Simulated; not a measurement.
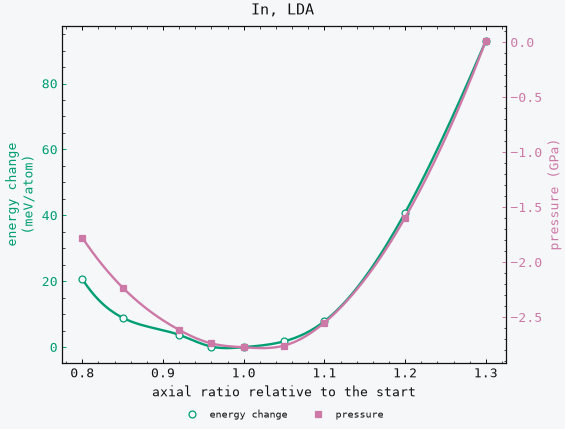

Plotted: energy change and pressure against relative axial ratio for In, space group P6_3/mmc (No. 194).

The given structure:
```
CELL_PARAMETERS angstrom
3.33548 0.00000 0.00000
-1.66774 2.88861 0.00000
0.00000 0.00000 5.50914
ATOMIC_POSITIONS crystal
In 0.33333 0.66667 0.25000
In 0.66667 0.33333 0.75000
```

Calculation: deformation of a crystal at fixed volume, lengths along the axis scaled against those across it, fractional coordinates fixed, by plane-wave density functional theory with PAW datasets, free energies less that of the undisturbed cell, pressure positive in compression; scalar-relativistic. Level: LDA, no spin polarisation.

- wave cutoff: 420 eV
- k mesh: 18×18×10
- occupations: Gaussian
- smearing width: 0.15 eV
- k shift: (0, 0, 0) (mesh steps)
- start: as given
- path: axial
- axis direction: (0, 0, 1) (Cartesian unit vector)

Where does the curve of the energy change have its lowest point?

The lowest computed point is at relative axial ratio 1.00 (0.00 meV/atom), in a single well.

How does the pressure vary with relative axial ratio?

It goes from −1.777 GPa at relative axial ratio 0.80 to 0.012 GPa at 1.30, not monotonically, with a low of −2.773 GPa at 1.00.

Keep in mind: reference crystal is not relaxed; the atomic fractions, and in a volume scan the shape, are frozen while scaling, which makes layered, chain and framework solids too stiff.

The computed values:

```json
{"axial ratio relative to the start": "0.80", "energy change (meV/atom)": "20.65", "pressure (GPa)": "-1.777"}
{"axial ratio relative to the start": "0.85", "energy change (meV/atom)": "8.92", "pressure (GPa)": "-2.230"}
{"axial ratio relative to the start": "0.92", "energy change (meV/atom)": "3.73", "pressure (GPa)": "-2.615"}
{"axial ratio relative to the start": "0.96", "energy change (meV/atom)": "0.16", "pressure (GPa)": "-2.738"}
{"axial ratio relative to the start": "1.00", "energy change (meV/atom)": "0.00", "pressure (GPa)": "-2.773"}
{"axial ratio relative to the start": "1.05", "energy change (meV/atom)": "1.76", "pressure (GPa)": "-2.758"}
{"axial ratio relative to the start": "1.10", "energy change (meV/atom)": "7.84", "pressure (GPa)": "-2.549"}
{"axial ratio relative to the start": "1.20", "energy change (meV/atom)": "40.80", "pressure (GPa)": "-1.595"}
{"axial ratio relative to the start": "1.30", "energy change (meV/atom)": "92.94", "pressure (GPa)": "0.012"}
```

Time and hardware: 9 of the runs behind this (LDA single point; inputs of 2 atoms) took 11 to 12 s of wall time each (median 11 s), on one thread (processor not recorded). Launch command: `dft run input.yaml --threads 1 --pin off --max-ram 1228MiB --backend cpu --events-out ev --progress --plain --runs-dir out`. The program was a development build.
